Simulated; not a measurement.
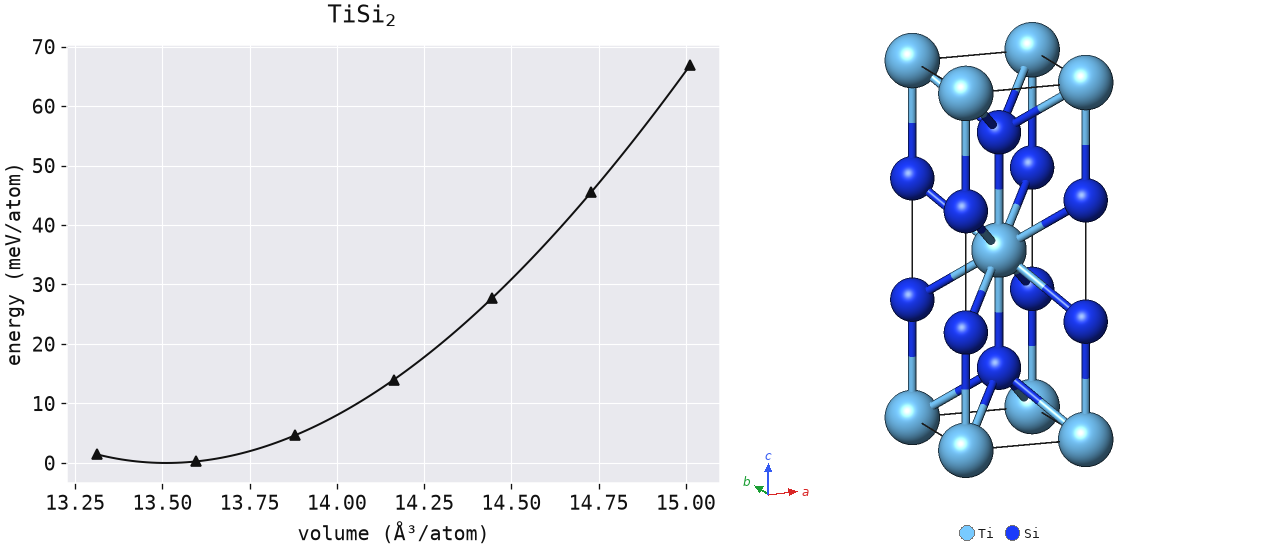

The picture above shows the energy against volume for TiSi₂, space group Immm (No. 71). The conventional cell is drawn beside the plot.

Structure:
```
Ti Si
1.0
    -1.47287    1.71213    4.21208
     1.47287   -1.71213    4.21208
     1.47287    1.71213   -4.21208
Ti Si
1 2
Direct
  0.00000 0.00000 0.00000
  0.67008 0.67008 0.00000
  0.32992 0.32992 0.00000
```

Computed with an electronic-structure code: plane-wave DFT, no spin polarisation; energies at scaled volumes of the given cell, shape and fractions fixed, counted from the fit's minimum, third-order Birch-Murnaghan fit. Level: LDA.

- k mesh: 12×12×12
- occupations: Fermi–Dirac
- smearing width: 0.05 eV
- potentials: built-in PAW
- wave cutoff: 420 eV
- density cutoff: 1680 eV

This calculation gives: equilibrium volume 13.51 Å³/atom and bulk modulus 155 GPa.

Now the level changes from LDA to PBEsol. Predict the effect.

The equilibrium volume rises from 13.51 to 13.80 Å³/atom (+2.1 %) and the bulk modulus falls from 155 to 149 GPa (−3.9 %).

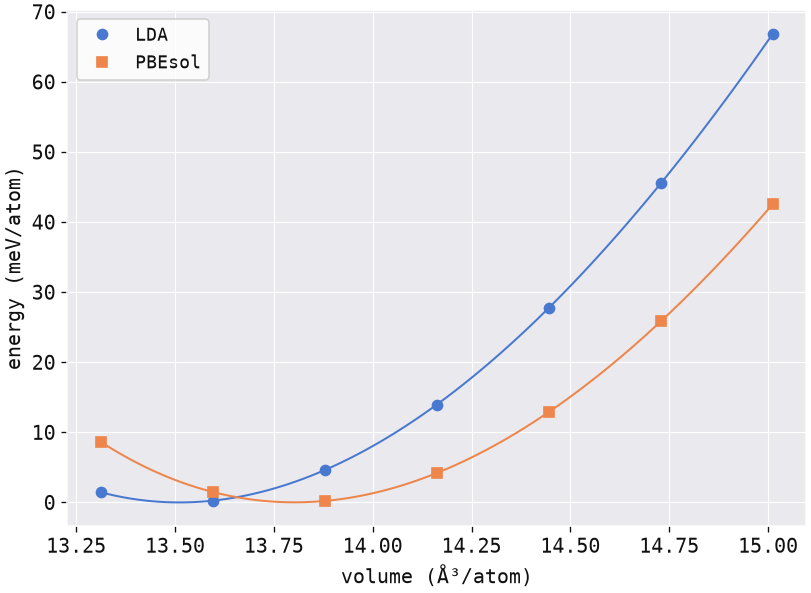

The two results together.

For both, limits of the calculation: the atomic fractions, and in a volume scan the shape, are frozen while scaling, which makes layered, chain and framework solids too stiff.

V0 and the bulk modulus come from third-order Birch–Murnaghan fits.

Wall times with 3 atoms in the input: LDA single point (7 runs), 7.3 to 11 s each; PBEsol single point (7 runs), 7.9 to 13 s each; LDA equation of state, 62 s; PBEsol equation of state, 70 s. They ran on one thread of Intel Xeon at 2.3 GHz. The times give a sense of scale, and aren't a controlled comparison. The hosts were shared, so the times are rough. The program was a development build.
